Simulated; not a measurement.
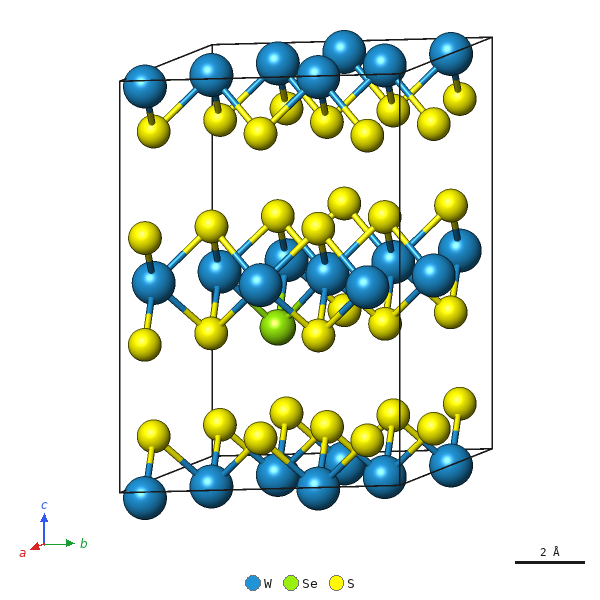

Shown here is a ball-and-stick view of the crystal, taken slightly off an axis. The supercell is outlined; an atom on or near a face, edge or corner is repeated at each equivalent position. The host is WS$_{2}$, in a cell of 42 sites, and the cell is neutral.

### Where does the cell differ from the host, and how?

Selenium on a sulfur site (a substitutional impurity). It is bonded to three W in a trigonal pyramidal arrangement at about 2.5 Å. Not all metal-metal contacts are counted.

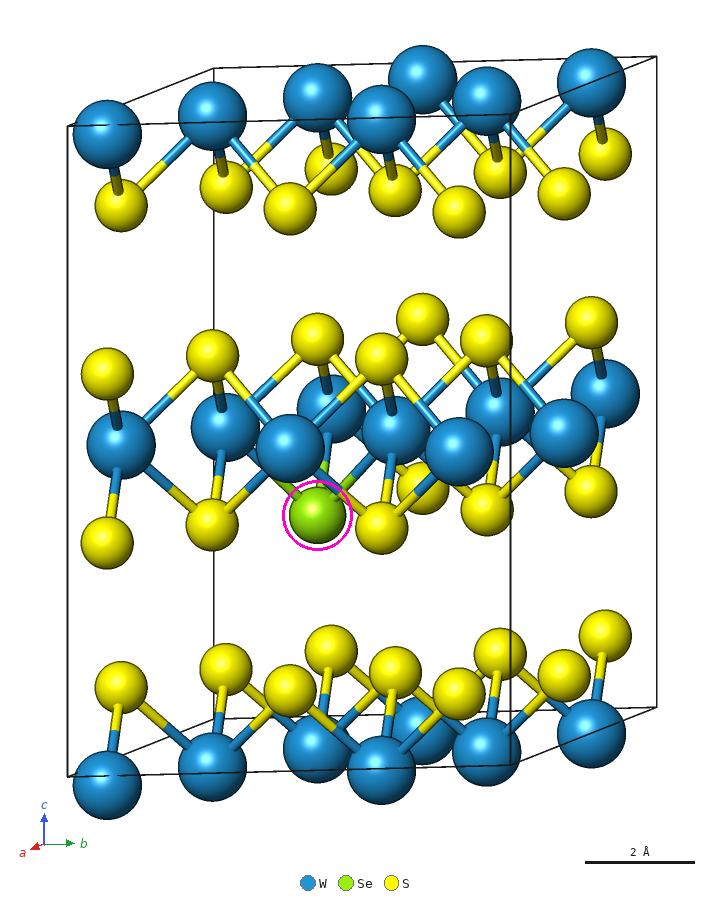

The same cell with a ring at the defect's site.

The atoms were relaxed in the host's cell with DFT PBE+D3(BJ), scalar-relativistic, plane waves, PAW.

Time and hardware: a run of the PBE+D3(BJ) relaxation behind this (42 atoms in its input) took 3.3 min of wall time on 4 threads of Arm Neoverse N1, with a peak memory of 3.2 GiB. The machine was shared, and the program was a development build.
